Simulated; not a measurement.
System: AlN, space group P6_3mc (No. 186).

The given structure:
```yaml
crystal:
  lattice:
    - [-3.11100, 0.00000, 0.00000]
    - [-1.55550, -2.69421, 0.00000]
    - [0.00000, 0.00000, 9.95600]
  atoms:
    - { symbol: Al, position: [0.33333, 0.33333, 0.90375] }
    - { symbol: Al, position: [0.33333, 0.33333, 0.40375] }
    - { symbol: Al, position: [0.66667, 0.66667, 0.15375] }
    - { symbol: Al, position: [0.66667, 0.66667, 0.65375] }
    - { symbol: N, position: [0.33333, 0.33333, 0.09625] }
    - { symbol: N, position: [0.33333, 0.33333, 0.59625] }
    - { symbol: N, position: [0.66667, 0.66667, 0.34625] }
    - { symbol: N, position: [0.66667, 0.66667, 0.84625] }
```

Calculation: rigid opening of a crystal across a plane by lengthening cell vector c along the normal, one cut a cell, unrelaxed, by plane-wave density functional theory with PAW datasets, free energies less that of the undisturbed cell; scalar-relativistic. Level: PBE, no spin polarisation.

wave cutoff 420 eV; k mesh 8×8×3; occupations Gaussian; smearing width 0.05 eV; k shift (0, 0, 0) (mesh steps); start as given; height of the cut 0 (fraction of cell vector c).

What does the calculation give for the separation energy and traction against opening? The opening takes the values −0.30, −0.15, 0.00, 0.25, 0.50, 0.75, 1.00, 1.50, 2.00, 3.00, 4.50, 6.00 Å.

The energy levels off at about 7200 mJ/m², the work of separating the two rigid halves, or 3600 mJ/m² for each new face on average. The energy rises on both sides of the starting structure, which is therefore the lowest of these points. The separation energy is 1892.6 mJ/m² at opening −0.30 Å and 7196.7 mJ/m² at 6.00 Å; the lowest computed point is at opening 0.00 Å (0.0 mJ/m²), in a single well. The traction goes from −158 GPa at opening −0.30 Å to 0 GPa at 6.00 Å, not monotonically, with a high of 43 GPa at 0.50 Å.

```tsv
opening (Å)	separation energy (mJ/m²)	traction (GPa)
-0.30	1892.6	-158
-0.15	382.2	-55
0.00	0.0	-2
0.25	489.2	34
0.50	1482.7	43
0.75	2555.0	42
1.00	3555.3	38
1.50	5170.3	27
2.00	6215.0	15
3.00	6987.1	3
4.50	7151.9	0
6.00	7196.7	0
```

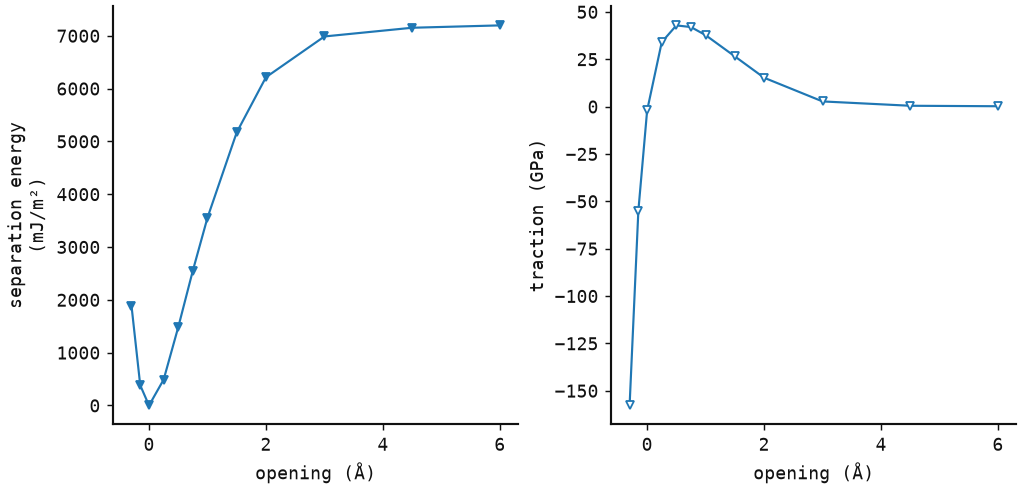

Note: gap closes along the scan on a mesh chosen for the insulator; odd k mesh can miss points on the zone edge; reference crystal is not relaxed.

Timing: 12 of the runs behind this (PBE single point; inputs of 8 atoms) needed 0.88 to 7.3 s of wall time each (median 2.7 s), on 2 threads of AMD EPYC 9R45 (Zen 5) or Intel Xeon Platinum 8259CL (Skylake/Cascade Lake). Launch command: `dft run input.yaml --threads 2 --pin off --max-ram 5120MiB --backend cpu --events-out ev --progress --plain --runs-dir out`. The hosts were shared, so the times are rough. The program was a development build.
